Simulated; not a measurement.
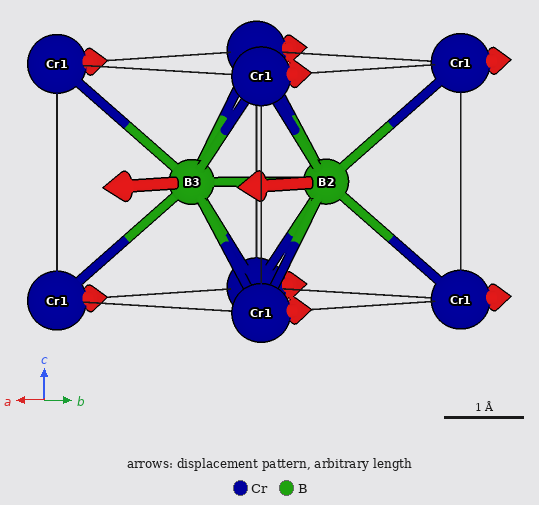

One vibrational mode of crystalline CrB$_{2}$ at the zone centre. Displacements are drawn as red arrows; their common scale and sign are arbitrary. The picture is a ball-and-stick view of the cell of the calculation, seen from a free direction.

Method: DFT PBE, scalar-relativistic, plane waves, PAW. Set-up: plane-wave cutoff 420 eV; k-point mesh 18 × 18 × 16; occupations gaussian; smearing width 0.2 eV; collinear spin.

The frequencies depend somewhat on the k-mesh and the smearing.

**What mode is this, and where does it lie in the spectrum?**

This is the E₁u mode (doubly degenerate; one member of the set is drawn) at 411 cm⁻¹, the lowest optical level, infrared-active by symmetry. The B sublattice moves against the Cr sublattice, along a; the kinetic energy is shared as B 71 %, Cr 29 %. The crystal is a metal, so free carriers screen the infrared response.

Time and hardware: the PBE phonon run behind this took 64 min (wall time) on one thread of Intel Xeon at 2.7 GHz, with a peak memory of 2 GiB. The host was shared, and the program was a development build.
